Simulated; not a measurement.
Consider Te.

```
CELL_PARAMETERS angstrom
9.05623 0.00000 0.00000
0.00000 3.20693 0.00000
0.00000 0.00000 4.51356
ATOMIC_POSITIONS crystal
Te 0.75000 0.50000 0.50012
Te 0.25000 0.50000 0.49988
Te 0.00000 0.50000 0.00000
Te 0.50000 0.50000 0.00000
```

Space group Cmmm; a structure from a database of computed crystals, not necessarily the ambient phase; started from the database_51 prototype, which need not be the ambient phase.

The calculation used an electronic-structure code, DFT PBE, scalar-relativistic, plane waves, PAW.

**What can the converged valence pseudo-density and electron localisation function tell about the bonding?**

Te–Te (3.21 Å): the density is about 0.22 e/Å³ at the midpoint; the ELF peaks at about 0.60 between the atoms.

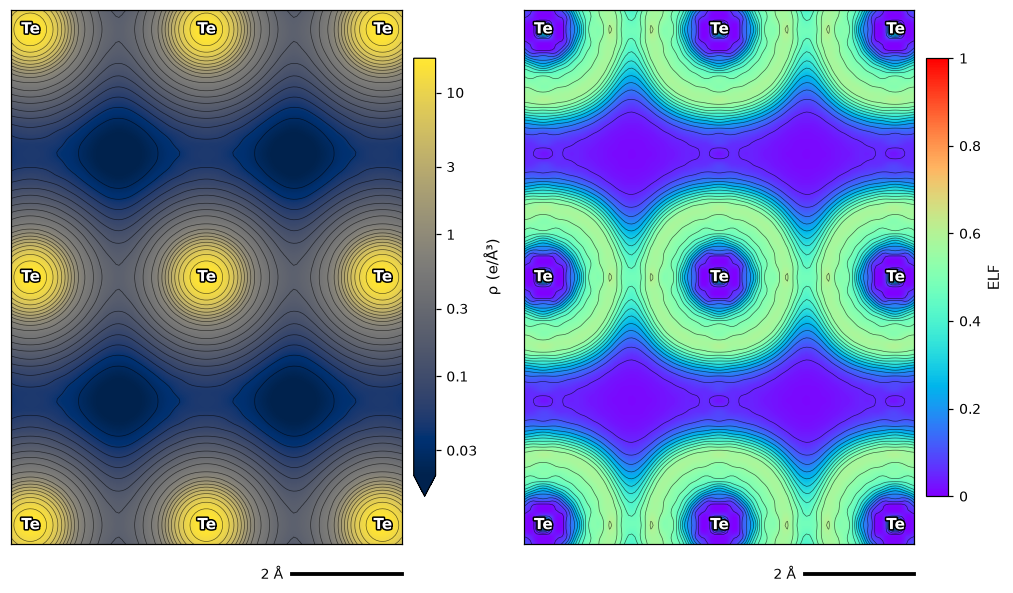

Computed valence pseudo-density and electron localisation function on the (100) plane of the calculation cell, in this order. 

In a PAW calculation such maps are meaningful between the atoms, not at the nuclei.

Cost: the PBE cell relaxation behind this (4 atoms in its input) took 11 min of wall time on one thread of Arm Neoverse V2. Command: `dft run input.yaml --threads 1 --pin off --max-ram 2560MiB --backend cpu --events-out ev --progress --plain --runs-dir out`. The host was shared, and the program was a development build.
